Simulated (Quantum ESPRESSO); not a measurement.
Run report: TiNi, projected density-of-states run (part 3 of 3)

The same run, continued: TiNi (2 atoms in the cell); Kohn-Sham DFT of a periodic cell, PBEsol, DFT+U, GBRV 1.5 PBEsol, spin-polarised (Quantum ESPRESSO 7.5); cutoff 612.26 eV, 4×4×4 k-mesh, fermi-dirac of 0.05 eV, collinear spins. The structure derives from a Materials Project entry.

Geometry of the input (Å; fractional positions):
```
2.7358  0.0000  0.0000
0.0000  2.7358  0.0000
0.0000  0.0000  3.5814
Ni 0.0000  0.0000  0.0000
Ti 0.5000  0.5000  0.5000
```

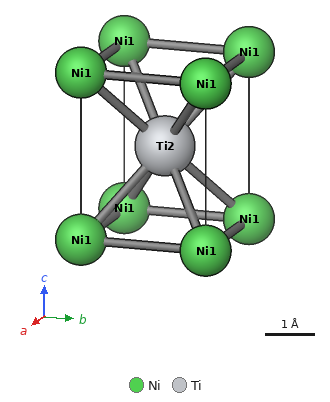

**Figure 1.** The structure as given in the input (ball-and-stick view of the cell of the calculation, seen slightly off an axis; atoms are numbered from 1 in the order of the input).

**Log, continued**
```
   -86.4262 -47.0226 -46.9632 -46.9624 -41.1632 -17.5626 -17.5398 -17.4479
    10.8042  12.7671  13.2823  13.5604  13.6289  14.0846  16.7214  16.8635
    17.1191  17.6403  18.3929  23.4629  25.2073  25.9721  27.7515  33.2884
    34.1725

          k = 0.3869 0.3869 0.2955 (   927 PWs)   bands (ev):

   -86.4261 -47.0236 -46.9630 -46.9623 -41.1620 -17.5587 -17.5395 -17.4706
    11.4213  13.1036  13.3603  13.3853  13.5720  13.8839  15.8568  16.8526
    17.7473  17.7672  18.0331  22.2253  24.7854  26.2179  30.8732  31.0063
    31.9451

          k = 0.3869 0.3869-0.5910 (   936 PWs)   bands (ev):

   -86.4259 -47.0245 -46.9628 -46.9621 -41.1608 -17.5548 -17.5392 -17.4933
    12.4609  12.8358  13.5022  13.5271  13.5791  14.1849  14.4307  16.8655
    17.2014  17.9947  19.5509  19.7000  26.6488  26.7533  28.6133  29.1122
    34.4176

          k = 0.3869-0.7737 0.0000 (   924 PWs)   bands (ev):

   -86.4245 -47.0207 -46.9835 -46.9608 -41.1218 -17.8504 -17.5132 -17.4130
    12.2076  12.4640  12.9538  13.1475  13.8953  15.3557  15.9970  16.9394
    17.4011  18.0969  18.3055  21.0245  27.8440  28.2254  28.8739  29.2805
    30.0446

          k = 0.3869-0.7737 0.2955 (   912 PWs)   bands (ev):

   -86.4245 -47.0214 -46.9832 -46.9607 -41.1209 -17.8473 -17.5124 -17.4337
    12.5446  12.6220  13.0869  13.3081  13.7684  15.1893  15.6147  15.9477
    17.5216  18.6883  19.7293  21.0756  24.7852  26.1481  28.2022  29.6178
    31.7765

          k = 0.3869-0.7737-0.5910 (   928 PWs)   bands (ev):

   -86.4244 -47.0221 -46.9829 -46.9605 -41.1200 -17.8442 -17.5116 -17.4544
    12.7526  12.7840  13.1560  13.5479  14.2166  14.4794  15.2336  15.7044
    17.6508  19.2491  20.8196  21.0736  23.0945  24.3442  28.6789  30.1104
    30.6772

          k =-0.7737-0.7737 0.0000 (   912 PWs)   bands (ev):

   -86.4226 -47.0190 -46.9812 -46.9812 -41.0823 -17.8026 -17.8026 -17.3765
    11.7311  12.0323  12.5677  12.5677  15.2715  16.0544  18.1204  18.1204
    18.1268  18.1268  18.5585  20.2923  25.2460  26.3218  27.5090  29.8142
    29.8142

          k =-0.7737-0.7737 0.2955 (   888 PWs)   bands (ev):

   -86.4230 -47.0194 -46.9809 -46.9809 -41.0808 -17.8028 -17.8028 -17.3986
    12.3201  12.3452  12.7996  12.7996  15.2728  15.5178  15.7513  15.7513
    18.7178  20.2957  21.1531  21.1531  24.0801  25.7685  27.2516  27.8389
    27.8389

          k =-0.7737-0.7737-0.5910 (   920 PWs)   bands (ev):

   -86.4234 -47.0199 -46.9807 -46.9807 -41.0793 -17.8031 -17.8031 -17.4208
    12.6687  13.2180  13.2180  13.4499  14.4118  14.5798  14.5798  15.2740
    18.9346  20.2989  23.1594  24.1947  24.1947  24.8545  24.8545  25.0143
    27.1461

 ------ SPIN DOWN ----------

          k = 0.0000 0.0000 0.0000 (   927 PWs)   bands (ev):

   -86.4293 -47.0268 -46.9438 -46.9438 -41.2459 -17.5158 -17.2709 -17.2709
     8.3121  12.0306  12.5522  13.9906  13.9906  14.5689  15.7476  16.7920
    18.8735  18.8735  19.2649  19.7642  27.6543  28.0171  28.0171  33.6438
    34.8281

          k = 0.0000 0.0000 0.2955 (   926 PWs)   bands (ev):

   -86.4294 -47.0282 -46.9436 -46.9436 -41.2429 -17.5459 -17.2707 -17.2707
     9.1382  12.1531  12.7889  14.0892  14.0892  14.5974  15.4156  15.6900
    18.3661  18.3661  18.5151  19.2181  29.5008  29.5008  30.4628  32.5795
    35.8224

          k = 0.0000 0.0000-0.5910 (   942 PWs)   bands (ev):

   -86.4295 -47.0297 -46.9435 -46.9435 -41.2399 -17.5758 -17.2705 -17.2705
    10.8618  11.5273  13.1013  14.2034  14.2034  14.2236  14.6262  15.0088
    17.8984  17.8984  17.9785  19.1709  32.0240  32.4825  32.4825  32.7190
    33.4305

          k = 0.0000 0.3869 0.0000 (   925 PWs)   bands (ev):

   -86.4280 -47.0246 -46.9649 -46.9421 -41.2035 -17.5889 -17.4826 -17.2437
     9.6888  12.6387  12.9848  13.6506  14.1657  14.3015  15.9694  16.3618
    17.0427  18.2775  18.7388  23.1654  23.4702  27.5160  30.3483  33.4747
    33.5871

          k = 0.0000 0.3869 0.2955 (   925 PWs)   bands (ev):

   -86.4277 -47.0258 -46.9646 -46.9420 -41.2018 -17.5857 -17.5071 -17.2428
    10.3376  12.6824  13.1912  13.6650  14.0541  14.2985  15.4266  16.1171
    17.1267  18.2653  18.7775  20.6218  24.4695  29.8396  31.2852  31.3604
    34.5834

          k = 0.0000 0.3869-0.5910 (   934 PWs)   bands (ev):

   -86.4273 -47.0270 -46.9644 -46.9420 -41.2001 -17.5821 -17.5319 -17.2418
    11.5058  12.1714  13.4902  14.0576  14.0714  14.1528  14.3254  16.0454
    17.6738  18.4356  18.5450  18.6476  26.1174  27.7400  32.8737  33.2823
    34.8225

          k = 0.0000-0.7737 0.0000 (   904 PWs)   bands (ev):

   -86.4265 -47.0224 -46.9860 -46.9404 -41.1599 -17.8980 -17.4494 -17.2164
    12.2603  12.9009  13.3159  13.3381  14.0492  14.3552  15.2568  15.7837
    16.4140  17.4904  18.5891  21.2195  27.3662  28.2722  28.6573  31.3639
    34.3417

          k = 0.0000-0.7737 0.2955 (   926 PWs)   bands (ev):

   -86.4259 -47.0234 -46.9855 -46.9404 -41.1595 -17.8915 -17.4686 -17.2147
    11.9857  12.3907  13.5612  13.9052  14.1165  14.5184  15.5179  16.0773
    16.5033  17.8771  18.7454  20.5757  24.5312  25.5625  32.3287  34.0239
    34.7026

          k = 0.0000-0.7737-0.5910 (   916 PWs)   bands (ev):

   -86.4253 -47.0243 -46.9851 -46.9404 -41.1591 -17.8852 -17.4879 -17.2131
    11.6988  12.1534  13.7708  13.9163  13.9830  15.7561  16.0330  16.2412
    16.4138  18.2318  18.8915  19.2280  23.2893  24.3862  33.3749  33.5274
    34.4026

          k = 0.3869 0.3869 0.0000 (   932 PWs)   bands (ev):

   -86.4263 -47.0227 -46.9632 -46.9625 -41.1632 -17.5625 -17.5397 -17.4479
    10.8043  12.7671  13.2822  13.5604  13.6289  14.0846  16.7215  16.8634
    17.1191  17.6404  18.3930  23.4629  25.2073  25.9721  27.7515  33.2884
    34.1726

          k = 0.3869 0.3869 0.2955 (   927 PWs)   bands (ev):

   -86.4261 -47.0236 -46.9630 -46.9623 -41.1620 -17.5587 -17.5394 -17.4705
    11.4213  13.1036  13.3602  13.3853  13.5720  13.8838  15.8569  16.8526
    17.7473  17.7672  18.0331  22.2254  24.7854  26.2179  30.8732  31.0063
    31.9451

          k = 0.3869 0.3869-0.5910 (   936 PWs)   bands (ev):

   -86.4259 -47.0246 -46.9628 -46.9621 -41.1607 -17.5547 -17.5391 -17.4932
    12.4609  12.8358  13.5021  13.5272  13.5791  14.1848  14.4307  16.8657
    17.2013  17.9948  19.5509  19.7001  26.6488  26.7534  28.6133  29.1123
    34.4177

          k = 0.3869-0.7737 0.0000 (   924 PWs)   bands (ev):

   -86.4245 -47.0208 -46.9836 -46.9608 -41.1217 -17.8504 -17.5132 -17.4130
    12.2076  12.4639  12.9538  13.1475  13.8953  15.3557  15.9970  16.9395
    17.4011  18.0969  18.3056  21.0245  27.8440  28.2255  28.8739  29.2805
    30.0447

          k = 0.3869-0.7737 0.2955 (   912 PWs)   bands (ev):

   -86.4245 -47.0214 -46.9832 -46.9607 -41.1208 -17.8473 -17.5124 -17.4337
    12.5447  12.6220  13.0869  13.3081  13.7684  15.1893  15.6148  15.9477
    17.5216  18.6884  19.7293  21.0756  24.7852  26.1481  28.2023  29.6178
    31.7765

          k = 0.3869-0.7737-0.5910 (   928 PWs)   bands (ev):

   -86.4245 -47.0221 -46.9829 -46.9606 -41.1200 -17.8442 -17.5116 -17.4543
    12.7526  12.7841  13.1560  13.5478  14.2166  14.4795  15.2337  15.7044
    17.6508  19.2490  20.8197  21.0736  23.0945  24.3442  28.6789  30.1105
    30.6772

          k =-0.7737-0.7737 0.0000 (   912 PWs)   bands (ev):

   -86.4227 -47.0191 -46.9812 -46.9812 -41.0822 -17.8026 -17.8026 -17.3764
    11.7312  12.0323  12.5677  12.5677  15.2715  16.0544  18.1205  18.1205
    18.1268  18.1268  18.5585  20.2922  25.2460  26.3218  27.5090  29.8141
    29.8141

          k =-0.7737-0.7737 0.2955 (   888 PWs)   bands (ev):

   -86.4231 -47.0195 -46.9809 -46.9809 -41.0807 -17.8028 -17.8028 -17.3986
    12.3202  12.3452  12.7996  12.7996  15.2728  15.5178  15.7514  15.7514
    18.7178  20.2956  21.1531  21.1531  24.0802  25.7686  27.2517  27.8389
    27.8389

          k =-0.7737-0.7737-0.5910 (   920 PWs)   bands (ev):

   -86.4234 -47.0199 -46.9807 -46.9807 -41.0792 -17.8030 -17.8030 -17.4208
    12.6687  13.2179  13.2179  13.4500  14.4118  14.5799  14.5799  15.2740
    18.9346  20.2988  23.1595  24.1947  24.1947  24.8546  24.8546  25.0143
    27.1461

     the Fermi energy is    15.9253 ev

!    total energy              =    -462.06068013 Ry
     estimated scf accuracy    <          2.1E-10 Ry
     smearing contrib. (-TS)   =      -0.00221721 Ry
     internal energy E=F+TS    =    -462.05846292 Ry

     The total energy is F=E-TS. E is the sum of the following terms:
     one-electron contribution =    -258.17900962 Ry
     hartree contribution      =     144.54506129 Ry
     xc contribution           =     -53.08487337 Ry
     ewald contribution        =    -295.54994628 Ry
     Hubbard energy            =       0.21030506 Ry

     total magnetization       =     0.00 Bohr mag/cell
     absolute magnetization    =     0.00 Bohr mag/cell

     convergence has been achieved in  42 iterations

     negative rho (up, down):  4.618E-04 4.618E-04

     Forces acting on atoms (cartesian axes, Ry/au):

     atom    1 type  1   force =     0.00000000    0.00000000    0.00000000
     atom    2 type  2   force =     0.00000000    0.00000000    0.00000000

     Total force =     0.000000     Total SCF correction =     0.000000

     Computing stress (Cartesian axis) and pressure

     negative rho (up, down):  4.618E-04 4.618E-04
          total   stress  (Ry/bohr**3)                   (kbar)     P=      -33.39
   0.00004770   0.00000000   0.00000000            7.02        0.00        0.00
   0.00000000   0.00004770   0.00000000            0.00        7.02        0.00
   0.00000000   0.00000000  -0.00077644            0.00        0.00     -114.22

=------------------------------------------------------------------------------=
   JOB DONE.
=------------------------------------------------------------------------------=
```

**File pp_density.out**
```
This program is part of the open-source Quantum ESPRESSO suite
     for quantum simulation of materials; please cite
         "P. Giannozzi et al., J. Phys.:Condens. Matter 21 395502 (2009);
         "P. Giannozzi et al., J. Phys.:Condens. Matter 29 465901 (2017);
         "P. Giannozzi et al., J. Chem. Phys. 152 154105 (2020);
          URL
     in publications or presentations arising from this work. More details at

     ./tmp/pwscf.save/

     IMPORTANT: XC functional enforced from input :
     Exchange-correlation= PBESOL
                           (   1   4  10   8   0   0   0)
     Any further DFT definition will be discarded
     Please, verify this is what you really want

     G-vector sticks info
     --------------------
     sticks:   dense  smooth     PW     G-vecs:    dense   smooth      PW
     Sum         761     377    121                20929     7341    1393

     Using Slab Decomposition

     Check: negative core charge=   -0.000014

     negative rho (up, down):  4.618E-04 4.618E-04

     Calling punch_plot, plot_num =   0
     Writing data to file  density.dat
     Reading data from file  density.dat

     Writing data to be plotted to file density.cube
     Plot Type: 3D                     Output format: Gaussian cube

=------------------------------------------------------------------------------=
   JOB DONE.
=------------------------------------------------------------------------------=
```

**File pp_potential.out**
```
This program is part of the open-source Quantum ESPRESSO suite
     for quantum simulation of materials; please cite
         "P. Giannozzi et al., J. Phys.:Condens. Matter 21 395502 (2009);
         "P. Giannozzi et al., J. Phys.:Condens. Matter 29 465901 (2017);
         "P. Giannozzi et al., J. Chem. Phys. 152 154105 (2020);
          URL
     in publications or presentations arising from this work. More details at

     ./tmp/pwscf.save/

     IMPORTANT: XC functional enforced from input :
     Exchange-correlation= PBESOL
                           (   1   4  10   8   0   0   0)
     Any further DFT definition will be discarded
     Please, verify this is what you really want

     G-vector sticks info
     --------------------
     sticks:   dense  smooth     PW     G-vecs:    dense   smooth      PW
     Sum         761     377    121                20929     7341    1393

     Using Slab Decomposition

     Check: negative core charge=   -0.000014

     negative rho (up, down):  4.618E-04 4.618E-04

     Calling punch_plot, plot_num =  11
     Writing data to file  potential.dat
     Reading data from file  potential.dat

     Writing data to be plotted to file potential.cube
     Plot Type: 3D                     Output format: Gaussian cube

=------------------------------------------------------------------------------=
   JOB DONE.
=------------------------------------------------------------------------------=
```

**File pp_spin.out**
```
This program is part of the open-source Quantum ESPRESSO suite
     for quantum simulation of materials; please cite
         "P. Giannozzi et al., J. Phys.:Condens. Matter 21 395502 (2009);
         "P. Giannozzi et al., J. Phys.:Condens. Matter 29 465901 (2017);
         "P. Giannozzi et al., J. Chem. Phys. 152 154105 (2020);
          URL
     in publications or presentations arising from this work. More details at

     ./tmp/pwscf.save/

     IMPORTANT: XC functional enforced from input :
     Exchange-correlation= PBESOL
                           (   1   4  10   8   0   0   0)
     Any further DFT definition will be discarded
     Please, verify this is what you really want

     G-vector sticks info
     --------------------
     sticks:   dense  smooth     PW     G-vecs:    dense   smooth      PW
     Sum         761     377    121                20929     7341    1393

     Using Slab Decomposition

     Check: negative core charge=   -0.000014

     negative rho (up, down):  4.618E-04 4.618E-04

     Calling punch_plot, plot_num =   6
     Writing data to file  spin.dat
     Reading data from file  spin.dat

     Writing data to be plotted to file spin.cube
     Plot Type: 3D                     Output format: Gaussian cube

=------------------------------------------------------------------------------=
   JOB DONE.
=------------------------------------------------------------------------------=
```

**File projwfc.out**
```
This program is part of the open-source Quantum ESPRESSO suite
     for quantum simulation of materials; please cite
         "P. Giannozzi et al., J. Phys.:Condens. Matter 21 395502 (2009);
         "P. Giannozzi et al., J. Phys.:Condens. Matter 29 465901 (2017);
         "P. Giannozzi et al., J. Chem. Phys. 152 154105 (2020);
          URL
     in publications or presentations arising from this work. More details at

     ./tmp/pwscf.save/

     IMPORTANT: XC functional enforced from input :
     Exchange-correlation= PBESOL
                           (   1   4  10   8   0   0   0)
     Any further DFT definition will be discarded
     Please, verify this is what you really want

     G-vector sticks info
     --------------------
     sticks:   dense  smooth     PW     G-vecs:    dense   smooth      PW
     Sum         761     377    121                20929     7341    1393

     Using Slab Decomposition

     Check: negative core charge=   -0.000014

     negative rho (up, down):  4.618E-04 4.618E-04

     Optimized tetrahedron method (read from file)
     [opt_tetra]  Optimized tetrahedron method is used.

     Calling projwave ....
     Subspace diagonalization in iterative solution of the eigenvalue problem:
     a serial algorithm will be used

  Problem Sizes
  natomwfc =           23
  nbnd     =           25
  nkstot   =           80
  npwx     =          942
  nkb      =           36

     Atomic states used for projection
     (read from pseudopotential files):

     state #   1: atom   1 (Ni ), wfc  1 (l=0 m= 1)
     state #   2: atom   1 (Ni ), wfc  2 (l=1 m= 1)
     state #   3: atom   1 (Ni ), wfc  2 (l=1 m= 2)
     state #   4: atom   1 (Ni ), wfc  2 (l=1 m= 3)
     state #   5: atom   1 (Ni ), wfc  3 (l=2 m= 1)
     state #   6: atom   1 (Ni ), wfc  3 (l=2 m= 2)
     state #   7: atom   1 (Ni ), wfc  3 (l=2 m= 3)
     state #   8: atom   1 (Ni ), wfc  3 (l=2 m= 4)
     state #   9: atom   1 (Ni ), wfc  3 (l=2 m= 5)
     state #  10: atom   1 (Ni ), wfc  4 (l=0 m= 1)
     state #  11: atom   1 (Ni ), wfc  5 (l=1 m= 1)
     state #  12: atom   1 (Ni ), wfc  5 (l=1 m= 2)
     state #  13: atom   1 (Ni ), wfc  5 (l=1 m= 3)
     state #  14: atom   2 (Ti ), wfc  1 (l=0 m= 1)
     state #  15: atom   2 (Ti ), wfc  2 (l=1 m= 1)
     state #  16: atom   2 (Ti ), wfc  2 (l=1 m= 2)
     state #  17: atom   2 (Ti ), wfc  2 (l=1 m= 3)
     state #  18: atom   2 (Ti ), wfc  3 (l=0 m= 1)
     state #  19: atom   2 (Ti ), wfc  4 (l=2 m= 1)
     state #  20: atom   2 (Ti ), wfc  4 (l=2 m= 2)
     state #  21: atom   2 (Ti ), wfc  4 (l=2 m= 3)
     state #  22: atom   2 (Ti ), wfc  4 (l=2 m= 4)
     state #  23: atom   2 (Ti ), wfc  4 (l=2 m= 5)

[... projections at each k point ...]
Lowdin Charges:

     Atom #   1: total charge =  18.9755, s =  2.7850, p =  7.5146, d =  8.6759,
                 spin up      =   9.4877, s =  1.3925,
                 spin up      =   9.4877, p =  3.7573, pz=  1.2854, px=  1.2360, py=  1.2360,
                 spin up      =   9.4877, d =  4.3379, dz2=  0.8630, dxz=  0.8785, dyz=  0.8785, dx2-y2=  0.8049, dxy=  0.9131,
                 spin down    =   9.4877, s =  1.3925,
                 spin down    =   9.4877, p =  3.7573, pz=  1.2854, px=  1.2360, py=  1.2360,
                 spin down    =   9.4877, d =  4.3379, dz2=  0.8630, dxz=  0.8785, dyz=  0.8785, dx2-y2=  0.8049, dxy=  0.9131,
                 polarization =  -0.0000, s = -0.0000, p =  0.0000, d = -0.0000,
     Atom #   2: total charge =  10.8366, s =  2.5571, p =  5.9598, d =  2.3197,
                 spin up      =   5.4183, s =  1.2785,
                 spin up      =   5.4183, p =  2.9799, pz=  0.9930, px=  0.9934, py=  0.9934,
                 spin up      =   5.4183, d =  1.1599, dz2=  0.1414, dxz=  0.2654, dyz=  0.2654, dx2-y2=  0.2383, dxy=  0.2495,
                 spin down    =   5.4183, s =  1.2785,
                 spin down    =   5.4183, p =  2.9799, pz=  0.9930, px=  0.9934, py=  0.9934,
                 spin down    =   5.4183, d =  1.1599, dz2=  0.1414, dxz=  0.2654, dyz=  0.2654, dx2-y2=  0.2383, dxy=  0.2495,
                 polarization =  -0.0000, s =  0.0000, p = -0.0000, d = -0.0000,
     Spilling Parameter:   0.0063

=------------------------------------------------------------------------------=
   JOB DONE.
=------------------------------------------------------------------------------=
```

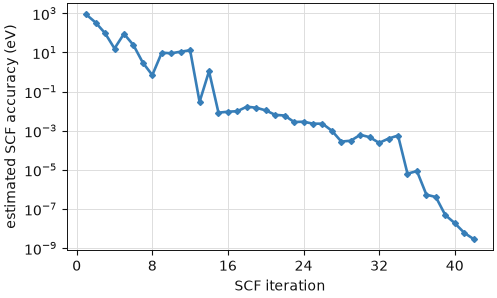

**Figure 2.** Convergence of the self-consistent field: estimated SCF accuracy against the iteration. The field takes 42 iterations in all.

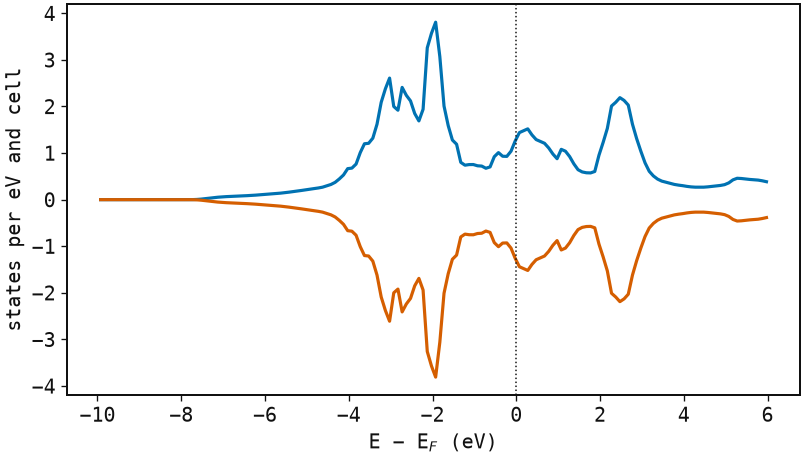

**Figure 3.** Density of states from the levels on the mesh of the run, whose fine structure reflects that mesh, with energies from the Fermi level of the run (spin down drawn downwards). At the top of the window the curve may fall because the computed bands end.

Time and hardware: the Quantum ESPRESSO run behind this (2 atoms in its input) took 91 s of wall time on 2 MPI ranks of Intel Xeon at 2.5 GHz (Skylake/Cascade Lake). The host was shared, so the time is rough.
